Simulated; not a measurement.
System: TiAl₃, space group Pm-3m (No. 221).

Starting cell:
```yaml
crystal:
  lattice:
    - [3.94834, 0.00000, 0.00000]
    - [0.00000, 3.94834, 0.00000]
    - [0.00000, 0.00000, 7.89669]
  atoms:
    - { symbol: Ti, position: [0.00000, 0.00000, 0.00000] }
    - { symbol: Ti, position: [0.00000, 0.00000, 0.50000] }
    - { symbol: Al, position: [0.50000, 0.50000, 0.50000] }
    - { symbol: Al, position: [0.50000, 0.50000, 0.00000] }
    - { symbol: Al, position: [0.50000, 0.00000, 0.25000] }
    - { symbol: Al, position: [0.50000, 0.00000, 0.75000] }
    - { symbol: Al, position: [0.00000, 0.50000, 0.25000] }
    - { symbol: Al, position: [0.00000, 0.50000, 0.75000] }
```

Displacement pattern for amplitude 1 (x, y, z for each atom, in the order of the cell):
```tsv
atom	x	y	z
Ti1	0.71	0.71	0.00
Ti2	-0.71	-0.71	0.00
Al3	-0.60	-0.60	0.00
Al4	0.60	0.60	0.00
Al5	0.00	0.00	0.00
Al6	0.00	0.00	0.00
Al7	0.00	0.00	0.00
Al8	0.00	0.00	0.00
```

Calculation: a normal mode of the cell frozen into a crystal at growing amplitude, by plane-wave density functional theory with PAW datasets, free energies less that of the undisturbed cell; scalar-relativistic. Level: PBEsol, no spin polarisation.

wave cutoff 420 eV; k mesh 12×12×6; occupations Gaussian; smearing width 0.15 eV; k shift (0, 0, 0) (mesh steps); start relaxed.

The points at mode amplitude −0.15, −0.05, 0.1 and 0.2 follow from computed ones by symmetry.

What does the calculation give for the energy change against mode amplitude? The mode amplitude takes the values −0.200, −0.150, −0.100, −0.050, 0.000, 0.025, 0.050, 0.075, 0.100, 0.125, 0.150, 0.175, 0.200 Å.

The energy rises on both sides of the starting structure, which is therefore the lowest of these points. The energy change is 314.6 meV/cell at mode amplitude −0.200 Å and 314.6 meV/cell at 0.200 Å; the lowest computed point is at mode amplitude 0.000 Å (0.0 meV/cell), and no other minimum shows. The harmonic force constant k (E = k x²/2 near the start) is 16.1 eV/Å². The phonon wavenumber is 180 cm⁻¹.

| mode amplitude, largest move (Å) | energy change (meV/cell) |
| --- | --- |
| −0.200 | 314.6 |
| −0.150 | 179.1 |
| −0.100 | 80.2 |
| −0.050 | 20.2 |
| 0.000 | 0.0 |
| 0.025 | 5.0 |
| 0.050 | 20.2 |
| 0.075 | 45.3 |
| 0.100 | 80.2 |
| 0.125 | 124.9 |
| 0.150 | 179.1 |
| 0.175 | 242.4 |
| 0.200 | 314.6 |

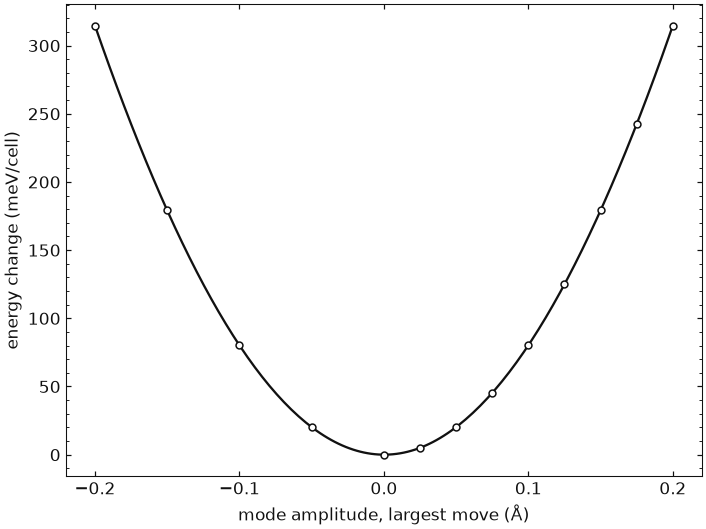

Time and hardware: 9 of the runs behind this (PBEsol single point; inputs of 8 atoms) needed 9 to 20 s of wall time each (median 15 s), on 2 threads of Arm Neoverse V2. Launch command: `dft run input.yaml --threads 2 --pin off --max-ram 5120MiB --backend cpu --events-out ev --progress --plain --runs-dir out`. The hosts were shared, and the program was a development build.
